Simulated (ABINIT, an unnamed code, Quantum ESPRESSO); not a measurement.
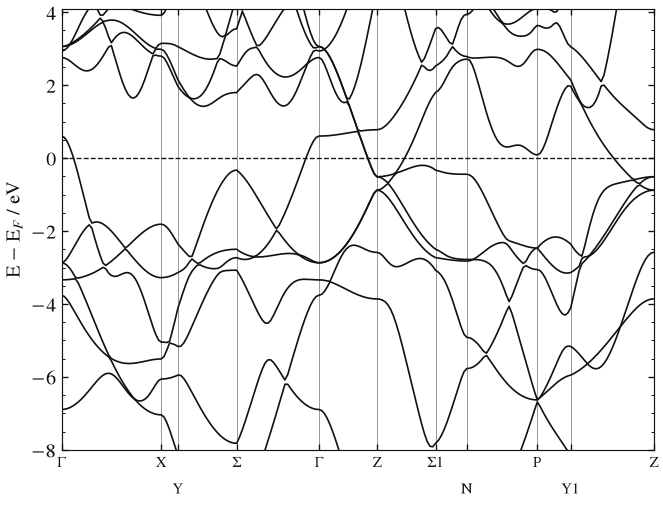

Band structure. Energies are counted from the Fermi level. The path runs straight from each named point to the next.

Q: Which system does the plot belong to?
A. WSi$_{2}$, space group I4/mmm (No. 139), 3 atoms in the primitive cell (a = 3.214 Å, c = 7.830 Å (tetragonal axes)); RPBE
B. rocksalt LuAs, space group Fm-3m (No. 225), 2 atoms in the primitive cell (cubic a = 5.676 Å); PBEsol
C. fluorite-type CaF$_{2}$, space group Fm-3m (No. 225), 3 atoms in the primitive cell (cubic a = 5.462 Å); r2SCAN

A: A. A metal: 2 bands cross the Fermi level along this path. At P the nearest levels lie 2.47 eV below and 0.09 eV above the Fermi level. A body-centred tetragonal lattice: the path Γ–X–Y–Σ–Γ–Z–Σ1–N–P–Y1–Z runs through the special points of its Brillouin zone.

Computed with ABINIT 10.8.3 (patched build): RPBE, JTH PAW PBE v2.0, no spin polarisation, no spin-orbit coupling, 12×12×12 k mesh, 435 eV cutoff, Fermi-Dirac smearing of 0.05 eV.

The PAW data sets were made with another functional. Spin-orbit coupling is left out, which matters for W. The cell is at 6 GPa in this functional. In reduced coordinates of the cell that was run, X is (0, 0, 0.5), Y is (−0.084, 0.084, 0.5), Σ is (−0.292, 0.292, 0.292), Z is (0.5, 0.5, −0.5), Σ1 is (0.292, 0.708, −0.292), N is (0, 0.5, 0), P is (0.25, 0.25, 0.25) and Y1 is (0.5, 0.5, −0.084).

Wall time: PBEsol band structure in the unnamed code (2 atoms), 19 s on one thread of Arm Neoverse V2. The hosts were shared, and one program was a development build of the unnamed code.
